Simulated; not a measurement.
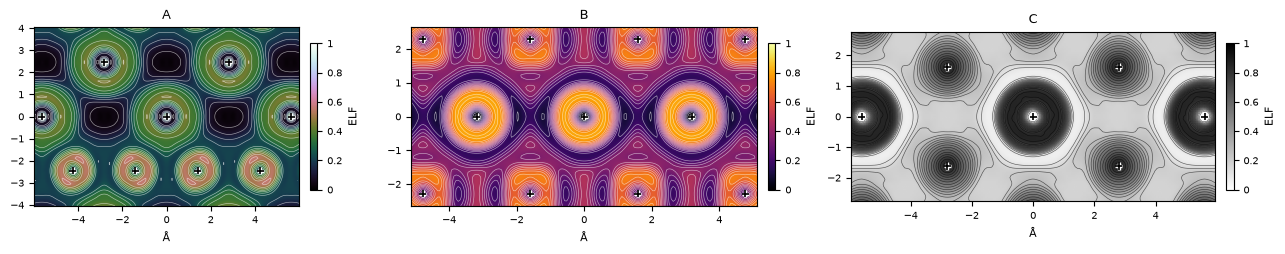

The electron localisation function of 3 systems, each on a plane through atoms (crosses mark nuclei in the plane).

Level of theory: DFT PBEsol, scalar-relativistic, plane waves, PAW.

System 1: SrAg$_{5}$, the (001) plane of the conventional cell. Space group P6/mmm; computed without spin polarisation.

```
CELL_PARAMETERS angstrom
5.60125 0.00000 0.00000
-2.80063 4.85083 0.00000
0.00000 0.00000 4.59810
ATOMIC_POSITIONS crystal
Sr 0.00000 0.00000 0.00000
Ag 0.33333 0.66667 0.00000
Ag 0.66667 0.33333 0.00000
Ag 0.50000 0.00000 0.50000
Ag 0.50000 0.50000 0.50000
Ag 0.00000 0.50000 0.50000
```

System 2: BiPd, the (110) plane of the conventional cell. Space group P6₃/mmc.

```
Bi Pd
1.0
     4.25456    0.00000    0.00000
    -2.12728    3.68455    0.00000
     0.00000    0.00000    5.64250
Bi Pd
2 2
Direct
  0.33333 0.66667 0.25000
  0.66667 0.33333 0.75000
  0.00000 0.00000 0.00000
  0.00000 0.00000 0.50000
```

System 3: ZrOs, the (011) plane of the conventional cell. Space group P4/mmm; changed on purpose from its base cell (biaxial strain in the a-b plane, c and atoms relaxed: -2.0 %); computed pressure about 6 GPa in this cell; computed without spin polarisation.

> Which map belongs to which system?

Panel A is system 2, BiPd: the plane holds Bi and Pd. Pd–Pd (2.82 Å): the ELF is about 0.20 at the midpoint: no shared electron pair shows on this line. Panel B is system 3, ZrOs: the plane holds Zr and Os. Zr–Os (2.79 Å): the ELF is about 0.30 at the midpoint: no localised pair shows between them. Panel C is system 1, SrAg$_{5}$: the plane holds Sr and Ag. Sr–Ag (3.23 Å): the ELF is about 0.10 at the midpoint: no localised pair shows between them.

Cost: 3 timed runs behind this (PBEsol cell relaxation; inputs of 2 to 6 atoms) needed 64 to 94 s of wall time each, on one thread of Arm Neoverse V1 or Arm Neoverse V2. Launch command: `dft run input.yaml --threads 1 --pin off --max-ram 2560MiB --backend cpu --events-out ev --progress --plain --runs-dir out`. The hosts were shared, and the program was a development build.
